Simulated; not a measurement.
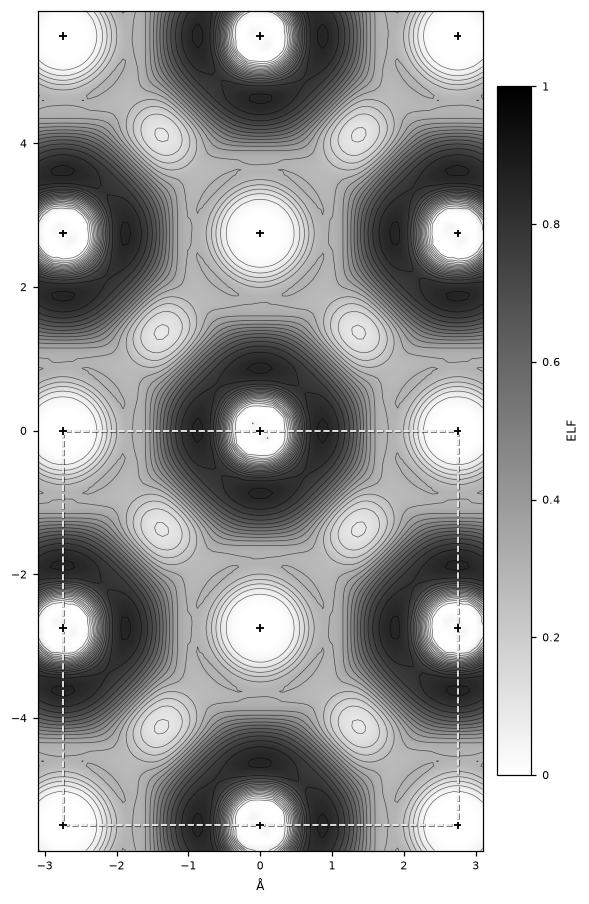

The ELF on a plane through atoms (crosses mark nuclei in the plane).

All numbers below come from an electronic-structure code, DFT r2SCAN, scalar-relativistic, plane waves, PAW.

Candidates:
A. ScAs, a = 5.36 Å, b = 5.36 Å, c = 5.36 Å, α = 90.00°, β = 90.00°, γ = 90.00°. Space group Fm-3m; changed on purpose from its base cell (volume × 0.94); computed pressure about 6 GPa in this cell.
B. SnP, a = 5.49 Å, b = 5.49 Å, c = 5.49 Å, α = 90.00°, β = 90.00°, γ = 90.00°. Space group Fm-3m; a structure from a database of computed crystals, not necessarily the ambient phase; changed on purpose from its base cell (volume × 0.97); computed pressure about 3 GPa in this cell; computed without spin polarisation.

Question: Which system is this?

Answer: Candidate B: SnP on the (001) plane of the conventional cell, which holds Sn and P. Sn–P (2.75 Å): the ELF peaks at about 0.85 in the valence shell of P, 0.9 Å from its nucleus, and is about 0.60 at the midpoint.

Of two timed runs behind this (r2SCAN single point; inputs of 2 atoms), the shorter needed 10 s of wall time and the longer 11 s, on one thread (processor not recorded). The program was a development build.
